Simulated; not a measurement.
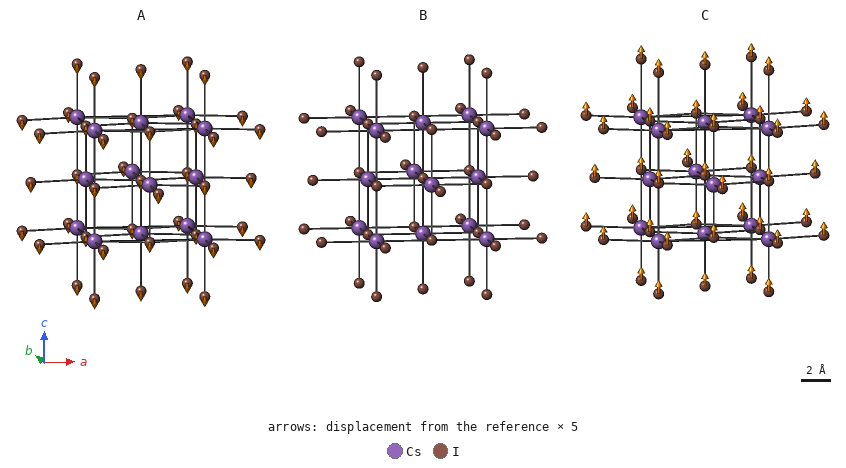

Energy scan for solid CsI (Fm-3m), in which the whole I sublattice is shifted rigidly, towards the nearest copy of atom 1 (Cs) at 3.905 Å, all else fixed. The picture is a ball-and-stick view of the conventional cell (4 times the calculation's cell), seen along the b axis, with a slight tilt. Orange arrows: displacements from the reference. Lengths and directions refer to the drawn axes.

Level of theory: DFT LDA, scalar-relativistic, plane waves, PAW. Settings: plane-wave cutoff 420 eV; k-point mesh 6 × 6 × 6; occupations gaussian; smearing width 0.05 eV; no spin polarisation. Energies (free energies at the smearing named) are counted from the cell as listed in its source, which wasn't relaxed.

### Order these geometries by energy, lowest first.

Lowest first: B (the displacement 0.00 Å, 0.0 meV/cell), A (the displacement 0.15 Å, 6.6 meV/cell), C (the displacement −0.20 Å, 12.2 meV/cell). Over the whole scan: the lowest computed point lies at the displacement 0.00 Å (0.0 meV/cell). The curvature at zero is about 0.57 eV/Å² per cell. The well is symmetric. At the highest point the shortest interatomic distance is 3.71 Å, against 3.90 Å in the reference. The distortion takes the space group from Fm-3m to I4mm.

Time and hardware: 9 of the runs behind this (LDA single point; inputs of 2 atoms) took 2.1 to 5.5 s of wall time each (median 5.4 s), on one thread (processor not recorded). The program was a development build.
